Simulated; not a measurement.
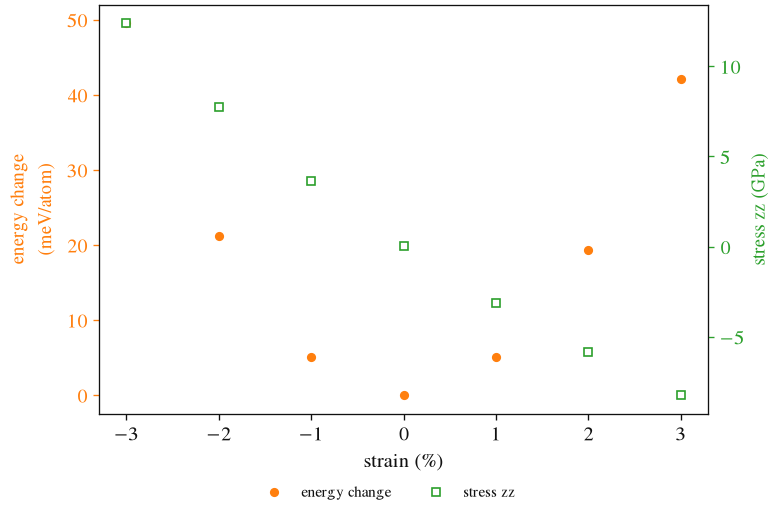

Calculation: energy, stress and cell of a relaxed crystal along a series of strains, atoms and what the cell freedom names relaxed within the symmetry; stress is positive in compression; plane waves with PAW datasets, Γ-centred k mesh; energies extrapolated to zero smearing. Level: r2SCAN, no spin polarisation.

wave cutoff 500 eV; k mesh 10×10×4; occupations Gaussian; smearing width 0.1 eV; strain kind isotropic; cell freedom cell held, all vectors scaled.

Cell as given: a = 3.824 Å, b = 3.824 Å, c = 8.564 Å, α = 90.00°, β = 90.00°, γ = 90.00°; 8 atoms.

Energy change and stress zz against strain for TiAl₃, space group I4/mmm (No. 139).

The energy rises on both sides of the starting structure, which is therefore the lowest of these points. The energy change is 49.52 meV/atom at strain −3 % and 42.14 meV/atom at 3 %; the lowest computed point is at strain 0 % (0.00 meV/atom), and no other minimum shows. The stress zz falls from 12.38 GPa at strain −3 % to −8.23 GPa at 3 %, and changes sign near 0 %. The solid is metallic at every point.

Input of one of the runs behind the figure:
```
crystal:
  lattice:
    - [3.8240007103, 0.0, 0.0]
    - [0.0, 3.8240007103, 0.0]
    - [0.0, 0.0, 8.5638300741]
  atoms:
    - { symbol: Ti, position: [0.0, 0.0, 0.0] }
    - { symbol: Ti, position: [0.5, 0.5, 0.5] }
    - { symbol: Al, position: [0.5, 0.5, 0.0] }
    - { symbol: Al, position: [0.0, 0.5, 0.25] }
    - { symbol: Al, position: [0.5, 0.0, 0.25] }
    - { symbol: Al, position: [0.0, 0.0, 0.5] }
    - { symbol: Al, position: [0.5, 0.0, 0.75] }
    - { symbol: Al, position: [0.0, 0.5, 0.75] }
basis:
  ecutwfc: 500
kpoints:
  mp_grid: { grid: [10, 10, 4] }
hamiltonian:
  xc: r2scan
scf:
  occupations: { method: gaussian, width: 0.1 }
output:
  forces: true
  stress: true
  eigenvalues: true
  write_density: true
  write_potential: true
  elf: true
  volumetric_format: npy
```

Launched with:
```bash
dft run input.yaml --threads 1 --pin off --max-ram 2560MiB --backend cpu --events-out ev --progress --plain --runs-dir out
```

Timing: 7 timed runs behind this (r2SCAN single point; inputs of 8 atoms) took 28 to 46 s of wall time each (median 36 s), on one thread of Arm Neoverse V1 or Intel Xeon Platinum 8488C (Sapphire Rapids). The hosts were shared, so the times are rough. The program was a development build.
